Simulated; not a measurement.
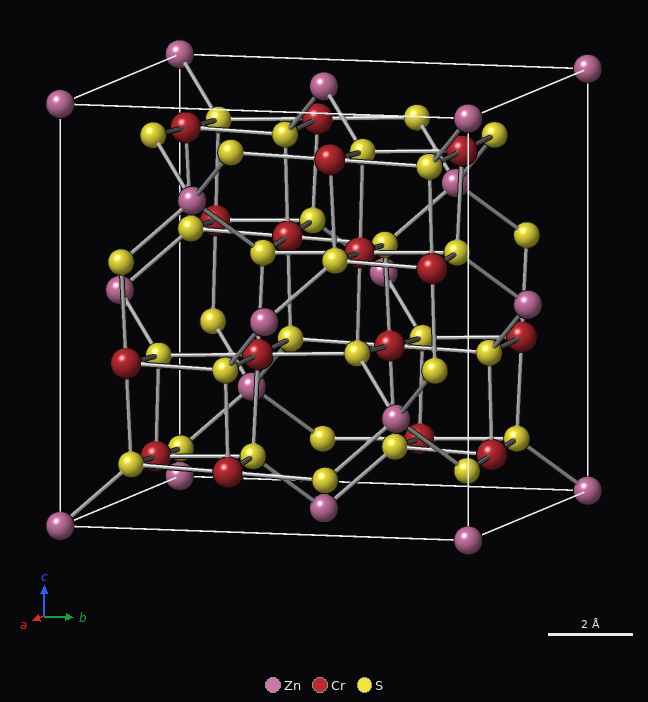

The input geometry (ball-and-stick view of the cell 4 times as large as that of the calculation, set on its symmetry axes, seen slightly off an axis). Near neighbours in the crystal (not all of them lie inside the picture): Zn has 4 S at 2.36 Å; Cr has 6 S at 2.44 Å; S has 3 Cr at 2.44 Å and 1 Zn at 2.36 Å.

**Run report: ZnCr2S4, geometry relaxation (part 1 of 2)**

- system: ZnCr2S4 (Fd-3m, 14 atoms in the cell)
- method: DFT PBE+U, scalar-relativistic, plane waves, PAW, Ueff = 3.7 eV on Cr d, spin-polarised

The structure derives from an entry of the Crystallography Open Database. Figures and captions count atoms from 1; the log counts them from 0 in places.

Input file
```yaml
crystal:
  lattice:
    - [0.0, 5.0734425656, 5.0734425656]
    - [5.0734425656, 0.0, 5.0734425656]
    - [5.0734425656, 5.0734425656, 0.0]
  atoms:
    - { symbol: Zn, position: [0.0, 0.0, 0.0] }
    - { symbol: Zn, position: [0.25, 0.25, 0.25] }
    - { symbol: Cr, position: [0.625, 0.625, 0.625], spin: 3.29 }
    - { symbol: Cr, position: [0.125, 0.625, 0.625], spin: 3.29 }
    - { symbol: Cr, position: [0.625, 0.625, 0.125], spin: 3.29 }
    - { symbol: Cr, position: [0.625, 0.125, 0.625], spin: 3.29 }
    - { symbol: S, position: [0.384527634, 0.384527634, 0.384527634] }
    - { symbol: S, position: [0.403582902, 0.865472366, 0.865472366] }
    - { symbol: S, position: [0.384527634, 0.384527634, 0.846417098] }
    - { symbol: S, position: [0.865472366, 0.403582902, 0.865472366] }
    - { symbol: S, position: [0.846417098, 0.384527634, 0.384527634] }
    - { symbol: S, position: [0.865472366, 0.865472366, 0.865472366] }
    - { symbol: S, position: [0.384527634, 0.846417098, 0.384527634] }
    - { symbol: S, position: [0.865472366, 0.865472366, 0.403582902] }
basis:
  ecutwfc: 420
  ecutrho_ratio: 4
kpoints:
  mp_grid: { grid: [4, 4, 4] }
hamiltonian:
  xc: pbe
  hubbard:
    sites:
      - { species: Cr, l: d, u_eff: 3.7, starting_ns: start.occupation_matrices }
    ns_hold: { iters: 6 }
scf:
  occupations: { method: gaussian, width: 0.05 }
  lower_state_search: "off"
output:
  forces: true
  stress: true
  eigenvalues: true
  populations: true
magnetization:
  spin_polarized: true
relax:
  f_tol: 0.01
  max_steps: 40
```

Hardware: 8 threads of Arm Neoverse V1, 24 GiB of memory available, shared host.

Run as:
```bash
dft run input.yaml --threads 8 --pin off --max-ram 22528MiB --backend cpu --events-out ev --progress --plain --runs-dir out
```

Log
```
Warning: output.stress: scf.convergence.dr2_threshold = 1e-7 eV (the SCF's general default) is looser than the 1.4e-9 eV advised for a printed stress (1e-10 eV for each atom of the cell: 14). What an SCF threshold leaves in a stress goes as its square root, and in the free energy as the threshold itself, and one threshold admits the most on a small cell: of the crystals measured, under no hybrid functional and no lock of the moments, on runs that ended without the residual-converged pass, on stresses that held no estimate of that error, the worst erred by over 100 MPa in a component at 1e-7 eV an atom and by under 5 at 1e-10. Every solve of this run answers to scf.convergence.dr2_threshold, and the tensor of one is reported: a single SCF on the reported geometry and on this run's grids (its basis.xc_grid and basis.ecutrho_ratio typed), with scf.convergence.dr2_threshold at 1.4e-9 eV or tighter, prints it and tightens no other solve. Else set scf.convergence.dr2_threshold to 1.4e-9 eV or tighter. The threshold is an SCF's pass mark: one that does not reach it within its budget of iterations ends unconverged, or closes short of it on a stop that the run arms, and scf.convergence.dr2_threshold's page says what that costs each kind of run
Zn: projections on atomic orbitals take those of the free atom [Ar] 3d10 4s2, of charge +0.00 (hamiltonian.pseudopotentials.projection_atoms); the dataset's partial waves leave at most 6.8e-7 of an orbital's norm unspanned inside its sphere
Cr: projections on atomic orbitals take those of the free atom [Ne] 3s2 3p6 3d5 4s1, of charge +0.00 (hamiltonian.pseudopotentials.projection_atoms); the dataset's partial waves leave at most 7.0e-7 of an orbital's norm unspanned inside its sphere
S: projections on atomic orbitals take those of the free atom [Ne] 3s2 3p4, of charge +0.00 (hamiltonian.pseudopotentials.projection_atoms); the dataset's partial waves leave at most 1.6e-7 of an orbital's norm unspanned inside its sphere
hamiltonian.hubbard.sites[].starting_ns: atoms 2, 3, 4, 5 take their starting occupation matrices from start.occupation_matrices, whose run converged (SHA-256 )
Engine: dft, aarch64-unknown-linux-gnu
Pseudopotentials: kind: paw
Pseudopotential: Zn, paw, valence charge 12, recommended cutoff 420 eV (normal), Zn.paw
Pseudopotential: Cr, paw, valence charge 14, recommended cutoff 420 eV (normal), Cr.paw
Pseudopotential: S, paw, valence charge 6, recommended cutoff 420 eV (normal), S.paw
Functional definition: PBE
  parameter kappa = 0.804
  parameter beta = 0.06672455060314922
  exchange = pbe_x(kappa = kappa, mu = beta*pi^2/3)
  correlation = pbe_c(beta = beta)
Crystal: 14 atoms, lattice volume = 261.179 Å³
Basis set: ecut = 420 eV, 5029 PW (Γ), exchange–correlation on 96×96×96 points (8 copies of the dense FFT grid, shifted against one another)
Bands: 85, of which v1, the nominal top of the filled ones, is band 64 counted from 1 (63 counted from 0)
Symmetry: 48 space group operations
Space group: Fd-3m (ITA 227), of the structure as read, at distance tolerance 6.4e-5 Å
Magnetic group: BNS 227.128 (UNI 1630), of the structure as read, at distance tolerance 6.4e-5 Å
k-points: 8 of 64
Non-local potential: Zn, projectors of the file, l = 0: 2, l = 1: 2, l = 2: 3, l = 3: 1
Non-local potential: Cr, projectors of the file, l = 0: 3, l = 1: 2, l = 2: 3, l = 3: 1
Non-local potential: S, projectors of the file, l = 0: 2, l = 1: 2, l = 2: 2
PAW form: soft (Blöchl's): semilocal exchange-correlation on the pseudo side does not see the compensation charge
PAW one-centre angular grid: Zn, 590 points (default); XC on 64 Gauss nodes
PAW one-centre angular grid: Cr, 590 points (default); XC on 64 Gauss nodes
PAW one-centre angular grid: S, 110 points (default); XC on 64 Gauss nodes
Initial density: superposition of atomic densities (chi_scale 0.1, normalization cell, long waves kept (reshape's long-wave potential 0.01 eV rms))
Starting moments: Σ|m| = 13.16 μB on 4 of 14 sites
Initial wavefunctions: pseudopotential atomic-orbital guess
Functional: x = pbe(κ = 0.804, μ = 0.2195149727645171), c = pbe(β = 0.06672455060314922)
SCF iter   1: F=—  HF=-27367.168928 eV  |F-HF|=—  |Δ(HF+E_count)|=         —  Δρ=4.80e-2 (↑4.80e-2 ↓2.75e-2)  dr2=8.33e0  dr2_m=1.67e0  M=12.000 μB ∫|m|=14.207 μB  β_m=1.00  ethr=3.10e-3  ⟨swp⟩=7.0  Hψ=5269  notcnv=0  defer=1
preconditioner: auto → Resta (q_TF=auto, 2.423 Å⁻¹)  ε∞=6.7  [insulator: Δε(μ)=1.502 eV  Ē_g=9.410 eV  σ=0.050 eV  W_gap=1.00  n_scr=58 (ndim 8)  ℏωp=22.5 eV  f_vac=0.000  D(μ)=0.00/eV (n_scr^D=0)  ε∞_Penn≈6.7]
spin=Collinear: Resta preconditioning applied to the charge; magnetization (m = ρ↑ − ρ↓) channel mixes plain (no charge-response kernel on spin).
SCF iter   2: F=—  HF=-27368.143354 eV  |F-HF|=—  |Δ(HF+E_count)|=   9.74e-1  Δρ=1.68e-2 (↑1.42e-2 ↓1.68e-2)  dr2=2.06e0  dr2_m=1.06e-1  M=12.000 μB ∫|m|=15.264 μB  β_m=1.00  ethr=3.10e-3  ⟨swp⟩=2.4  Hψ=2499  notcnv=0  defer=144
SCF iter   3: F=—  HF=-27367.861290 eV  |F-HF|=—  |Δ(HF+E_count)|=   2.82e-1  Δρ=8.77e-3 (↑8.73e-3 ↓8.77e-3)  dr2=8.03e-1  dr2_m=4.17e-3  M=12.000 μB ∫|m|=15.486 μB  β_m=1.00  ethr=1.61e-3  ⟨swp⟩=1.9  Hψ=1401  notcnv=0  defer=144
SCF iter   4: F=—  HF=-27367.788997 eV  |F-HF|=—  |Δ(HF+E_count)|=   7.23e-2  Δρ=2.34e-3 (↑2.34e-3 ↓2.11e-3)  dr2=5.05e-2  dr2_m=2.95e-4  M=12.000 μB ∫|m|=15.518 μB  β_m=1.00  ethr=6.28e-4  ⟨swp⟩=2.6  Hψ=1960  notcnv=0  defer=144
SCF iter   5: F=—  HF=-27367.848787 eV  |F-HF|=—  |Δ(HF+E_count)|=   5.98e-2  Δρ=1.79e-3 (↑1.79e-3 ↓1.23e-3)  dr2=2.67e-2  dr2_m=5.14e-4  M=12.000 μB ∫|m|=15.549 μB  β_m=1.00  ethr=3.95e-5  ⟨swp⟩=2.6  Hψ=2420  notcnv=0  defer=147
SCF iter   6: F=—  HF=-27367.876946 eV  |F-HF|=—  |Δ(HF+E_count)|=   2.82e-2  Δρ=7.08e-4 (↑7.08e-4 ↓6.06e-4)  dr2=2.76e-3  dr2_m=3.62e-4  M=12.000 μB ∫|m|=15.484 μB  β_m=0.30  ethr=2.08e-5  ⟨swp⟩=2.2  Hψ=1889  notcnv=0  defer=147
SCF iter   7: F=—  HF=-27367.894502 eV  |F-HF|=—  |Δ(HF+E_count)|=   1.76e-2  Δρ=5.51e-4 (↑2.07e-4 ↓5.51e-4)  dr2=9.08e-4  dr2_m=2.27e-4  M=12.000 μB ∫|m|=15.465 μB  β_m=0.30  ethr=2.16e-6  ⟨swp⟩=2.0  Hψ=2048  notcnv=0  defer=147
Mixer restart at iter 7: flushing history
spin-set hold released at iteration 7 (site moments contracting): the magnetisation degrees of freedom join the quasi-Newton model from the next iteration; the mixer history was flushed
SCF iter   8: F=—  HF=-27367.902112 eV  |F-HF|=—  |Δ(HF+E_count)|=         —  Δρ=4.42e-4 (↑4.42e-4 ↓3.68e-4)  dr2=1.71e-4  dr2_m=3.49e-4  M=12.000 μB ∫|m|=15.445 μB  β_m=0.30  ethr=7.09e-7  ⟨swp⟩=2.0  Hψ=2135  notcnv=0  defer=147
SCF iter   9: F=—  HF=-27367.906189 eV  |F-HF|=—  |Δ(HF+E_count)|=   4.08e-3  Δρ=3.96e-4 (↑3.96e-4 ↓3.08e-4)  dr2=1.25e-4  dr2_m=2.70e-4  M=12.000 μB ∫|m|=15.433 μB  β_m=0.65  ethr=1.34e-7  ⟨swp⟩=2.0  Hψ=1882  notcnv=0  defer=147
SCF iter  10: F=—  HF=-27367.910645 eV  |F-HF|=—  |Δ(HF+E_count)|=   4.46e-3  Δρ=1.48e-4 (↑1.30e-4 ↓1.48e-4)  dr2=1.14e-5  dr2_m=4.34e-5  M=12.000 μB ∫|m|=15.391 μB  β_m=0.82  ethr=9.75e-8  ⟨swp⟩=2.1  Hψ=2287  notcnv=0  defer=147
SCF iter  11: F=—  HF=-27367.910777 eV  |F-HF|=—  |Δ(HF+E_count)|=   1.32e-4  Δρ=2.16e-4 (↑2.16e-4 ↓3.25e-5)  dr2=1.27e-4  dr2_m=3.11e-5  M=12.000 μB ∫|m|=15.370 μB  β_m=0.82  ethr=8.91e-9  ⟨swp⟩=2.2  Hψ=2310  notcnv=0  defer=147
SCF iter  12: F=—  HF=-27367.910789 eV  |F-HF|=—  |Δ(HF+E_count)|=   1.17e-5  Δρ=5.17e-5 (↑5.17e-5 ↓4.12e-5)  dr2=2.36e-5  dr2_m=4.03e-7  M=12.000 μB ∫|m|=15.362 μB  β_m=0.68  ethr=8.91e-9  ⟨swp⟩=2.5  Hψ=2313  notcnv=0  defer=147
iter 13 did not close the SCF: its close was put off until two iterations running show no level that it waits for move by more than its bar (scf_convergence_deferred on its scf_iter line)
SCF iter  13: F=-27367.910785 eV  HF=-27367.910787 eV  |F-HF|=1.84e-6  |Δ(HF+E_count)|=   1.83e-6  Δρ=1.28e-5 (↑1.28e-5 ↓1.26e-5)  dr2=1.64e-6  dr2_m=4.19e-8  M=12.000 μB ∫|m|=15.358 μB  β_m=0.61  ethr=1.95e-9  ⟨swp⟩=9.9  Hψ=6012  notcnv=0
SCF iter  14: F=-27367.910787 eV  HF=-27367.910787 eV  |F-HF|=7.53e-8  |Δ(HF+E_count)|=   2.00e-7  Δρ=4.47e-6 (↑4.47e-6 ↓3.76e-6)  dr2=1.24e-7  dr2_m=1.00e-8  M=12.000 μB ∫|m|=15.357 μB  ethr=1.28e-9  ⟨swp⟩=2.8  Hψ=4015  notcnv=0
SCF 1 converged in 14 iterations: F = -27367.910787 eV  dr2 = 1.24e-7
  greatest PAW one-centre occupation: 1.000 electrons in one spin orbital (limit 2), on the Cr atom at site 5 (counted from 0), in its partial waves of l = 0
relax step   1: F+E_penalty+E_count = -27367.91078653 eV  Δ(F+E_penalty+E_count) = +0.000e0 eV  max|allowed force component| = 1.558e-2 eV/Å  Δτ_max = 0.0000 Å  (14 SCF iters, dr2 threshold 2.50e-6 eV, accepted)
Initial density: handed on by an earlier stage of this run
Starting moments: Σ|m| = 13.16 μB on 4 of 14 sites; this step starts from the density that it was given
Initial wavefunctions: those handed on with the density
iter 1 solved again at ethr=1.79e-8 eV; its pass at ethr=3.10e-3 eV (dr2=2.30e-5 eV) is discarded
SCF iter   1: F=—  HF=-27367.910974 eV  |F-HF|=—  |Δ(HF+E_count)|=         —  Δρ=6.04e-5 (↑5.58e-5 ↓6.04e-5)  dr2=2.37e-5  dr2_m=1.91e-6  M=12.000 μB ∫|m|=15.354 μB  β_m=0.30  ethr=1.79e-8  ⟨swp⟩=2.2  Hψ=3737  notcnv=0
preconditioner: auto → Resta (q_TF=auto, 2.423 Å⁻¹)  ε∞=7.0  [insulator: Δε(μ)=0.958 eV  Ē_g=9.155 eV  σ=0.050 eV  W_gap=1.00  n_scr=58 (ndim 8)  ℏωp=22.5 eV  f_vac=0.025  D(μ)=0.00/eV (n_scr^D=0)  ε∞_Penn≈7.0]
spin=Collinear: Resta preconditioning applied to the charge; magnetization (m = ρ↑ − ρ↓) channel mixes plain (no charge-response kernel on spin).
SCF iter   2: F=—  HF=-27367.910973 eV  |F-HF|=—  |Δ(HF+E_count)|=   1.28e-6  Δρ=4.61e-5 (↑4.61e-5 ↓3.77e-5)  dr2=6.78e-6  dr2_m=1.82e-6  M=12.000 μB ∫|m|=15.353 μB  β_m=0.48  ethr=1.79e-8  ⟨swp⟩=1.7  Hψ=1544  notcnv=0
SCF iter   3: F=—  HF=-27367.910973 eV  |F-HF|=—  |Δ(HF+E_count)|=   7.13e-7  Δρ=2.03e-5 (↑1.66e-5 ↓2.03e-5)  dr2=2.87e-6  dr2_m=1.71e-7  M=12.000 μB ∫|m|=15.352 μB  β_m=0.49  ethr=5.30e-9  ⟨swp⟩=2.1  Hψ=1878  notcnv=0
SCF iter   4: F=—  HF=-27367.910973 eV  |F-HF|=—  |Δ(HF+E_count)|=   4.09e-8  Δρ=5.86e-6 (↑5.86e-6 ↓2.78e-6)  dr2=1.02e-7  dr2_m=2.38e-8  M=12.000 μB ∫|m|=15.351 μB  β_m=0.51  ethr=2.24e-9  ⟨swp⟩=1.7  Hψ=1497  notcnv=0
SCF iter   5: F=—  HF=-27367.910973 eV  |F-HF|=—  |Δ(HF+E_count)|=   2.67e-8  Δρ=2.69e-6 (↑2.69e-6 ↓1.91e-6)  dr2=2.16e-8  dr2_m=4.83e-9  M=12.000 μB ∫|m|=15.351 μB  β_m=0.64  ethr=8.00e-11  ⟨swp⟩=2.2  Hψ=1848  notcnv=0
SCF iter   6: F=—  HF=-27367.910973 eV  |F-HF|=—  |Δ(HF+E_count)|=   1.94e-8  Δρ=4.74e-7 (↑4.28e-7 ↓4.74e-7)  dr2=1.44e-9  dr2_m=1.25e-10  M=12.000 μB ∫|m|=15.351 μB  β_m=0.82  ethr=1.69e-11  ⟨swp⟩=2.0  Hψ=1882  notcnv=0
SCF iter   7: F=—  HF=-27367.910973 eV  |F-HF|=—  |Δ(HF+E_count)|=   1.19e-9  Δρ=1.36e-7 (↑1.36e-7 ↓9.28e-8)  dr2=1.32e-10  dr2_m=8.31e-12  M=12.000 μB ∫|m|=15.351 μB  β_m=0.82  ethr=1.13e-12  ⟨swp⟩=5.1  Hψ=4312  notcnv=0
Mixer restart at iter 7: flushing history
SCF iter   8: F=—  HF=-27367.910973 eV  |F-HF|=—  |Δ(HF+E_count)|=         —  Δρ=1.27e-7 (↑1.27e-7 ↓1.10e-7)  dr2=1.22e-10  dr2_m=1.07e-11  M=12.000 μB ∫|m|=15.351 μB  β_m=0.82  ethr=1.00e-12  ⟨swp⟩=1.0  Hψ=1215  notcnv=0
SCF iter   9: F=—  HF=-27367.910975 eV  |F-HF|=—  |Δ(HF+E_count)|=   1.79e-6  Δρ=5.97e-6 (↑4.43e-6 ↓5.97e-6)  dr2=8.62e-8  dr2_m=4.94e-8  M=12.000 μB ∫|m|=15.350 μB  β_m=0.91  ethr=1.00e-12  ⟨swp⟩=3.0  Hψ=2787  notcnv=0
SCF iter  10: F=—  HF=-27367.910976 eV  |F-HF|=—  |Δ(HF+E_count)|=   4.46e-7  Δρ=1.29e-5 (↑1.29e-5 ↓1.22e-6)  dr2=5.40e-7  dr2_m=9.00e-8  M=12.000 μB ∫|m|=15.349 μB  β_m=0.92  ethr=1.00e-12  ⟨swp⟩=4.2  Hψ=4211  notcnv=0
SCF iter  11: F=—  HF=-27367.910976 eV  |F-HF|=—  |Δ(HF+E_count)|=   2.16e-8  Δρ=3.50e-6 (↑3.31e-6 ↓3.50e-6)  dr2=1.08e-7  dr2_m=3.64e-9  M=12.000 μB ∫|m|=15.349 μB  β_m=0.86  ethr=1.00e-12  ⟨swp⟩=3.1  Hψ=3202  notcnv=0
SCF iter  12: F=-27367.910976 eV  HF=-27367.910976 eV  |F-HF|=1.66e-9  |Δ(HF+E_count)|=  8.19e-10  Δρ=1.09e-6 (↑1.09e-6 ↓9.85e-7)  dr2=6.45e-10  dr2_m=2.32e-9  M=12.000 μB ∫|m|=15.349 μB  ethr=1.00e-12  ⟨swp⟩=3.5  Hψ=3720  notcnv=0
SCF 2 converged in 12 iterations: F = -27367.910976 eV  dr2 = 6.45e-10
relax step   2: F+E_penalty+E_count = -27367.91097563 eV  Δ(F+E_penalty+E_count) = -1.891e-4 eV  max|allowed force component| = 3.286e-3 eV/Å  Δτ_max = 0.0014 Å  (12 SCF iters, accepted)
```

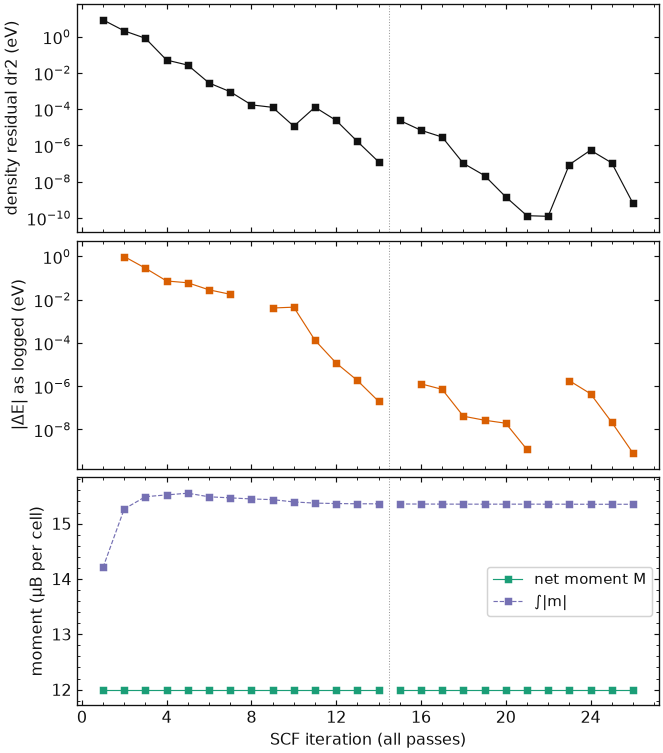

Convergence of the self-consistent field: density residual dr2, size of the energy change and magnetic moment against the SCF iteration. The dotted lines part the SCF passes of the relaxation: geometry steps, rejected trials and re-solves on a re-selected basis. The passes take 14 and 12 iterations. The net moment stays at 12.0 μB per cell.

```
SCF converged after 12 iterations
Magnetization: 12.0000 μB (70.0000 up, 58.0000 down)
Absolute magnetization: 15.3484 μB (∫|ρ↑−ρ↓|, with the PAW one-centre terms)
Spin contamination: 0.6845 ħ² per cell (⟨S²⟩ above its minimum at these occupations)
Per-site moments (μB) at R_I (Å): [(-0.0002958488936665342, 0.9758750765985477), (-0.00029584889366665514, 0.9758750765985473), (2.9967254832760593, 1.007781231950341), (2.9967254832760584, 1.007781231950341), (2.9967254832760624, 1.0077812319503408), (2.9967254832760597, 1.007781231950341), (-0.15506313889709572, 0.9758750765985477), (-0.1550631388970962, 0.9758750765985477), (-0.1550631388970955, 0.9758750765985473), (-0.15506313889709603, 0.9758750765985477), (-0.15506313889709553, 0.9758750765985473), (-0.15506313889709605, 0.9758750765985477), (-0.1550631388970956, 0.9758750765985473), (-0.15506313889709597, 0.9758750765985477)]
Free energy (F): -27367.910976 eV
Harris-Foulkes:  -27367.910976 eV  (|F-HF|=1.66e-9)
Internal energy: -27367.910976 eV  (E = F + TS)
E sigma→0 (E₀):  -27367.910976 eV
Fermi energy:    7.962169 eV
--- Per-component energies (eV) ---
  E_band       = -1117.104894
  E_kinetic    = 2476.890298
  E_local      = -12873.833159  (includes V_loc(G=0)·N_el)
  E_nonlocal   = 1781.033494
  E_hartree    = 5412.809818
  E_xc         = -1604.719361
  E_vxc        = -1508.746706  (∫ρ·V_xc dr)
  E_hubbard    = 7.749735  (on-site DFT+U / exact-exchange correction)
  E_vhub       = -18.799166  (the Hubbard potential's part of the band-sum identity)
  E_paw        = -13246.428596  (= ΣΔE_a)
  E_vpaw       = -1799.269265  (= ΣTr[D̂ρ^β])
  E_aug_tail   = 0.000856  (compensation charges beyond the density's cutoff)
  E_ewald      = -9321.414061
  E_smearing   = -0.000000  (= −TS)
  E_closure    = 0.000000  (closes the sum)
  Σ components = -27367.910976   (vs F -27367.910976, Δ=0.00e0)
```

Timing: the PBE+U relaxation behind this (14 atoms in its input) took 14 s of wall time on 8 threads of Arm Neoverse V1. The machine was shared, so the time is rough. The program was a development build.
